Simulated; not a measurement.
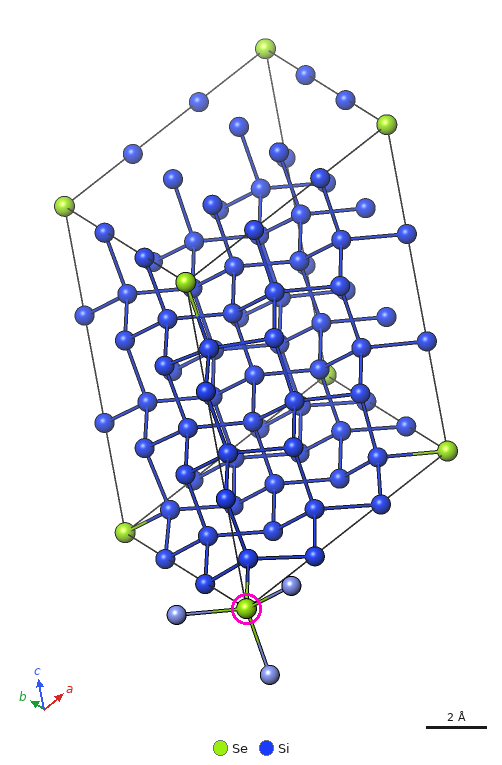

Crystal structure, ball-and-stick style, seen slightly off an axis. The wireframe shows the simulation cell. The neighbours of the ringed atom that lie outside the box are added in fainter colours.

Sticks join Se–Si up to 2.68 Å, Si–Si up to 2.58 Å (cut-off distances).

The composition is Si53Se.

> Does the bonding give isolated units, chains, sheets or a framework?

The bonds build a three-dimensional framework.

> What sits at the ringed site, and what is around it?

It is the only selenium atom in the cell, bonded to four Si in a tetrahedral arrangement at about 2.5 Å.

The initial geometry was a measured structure from the Crystallography Open Database, repeated into a supercell with a point defect put in. The atoms were relaxed in a fixed cell with the program, DFT, PBE, plane-wave PAW, scalar-relativistic, frozen cores.

The run behind this (54 atoms in its input) needed 51 s on 4 threads of Intel Xeon 6975P-C (Granite Rapids), with a peak memory of 3.7 GiB. The host was shared with other jobs. The program was a development build.
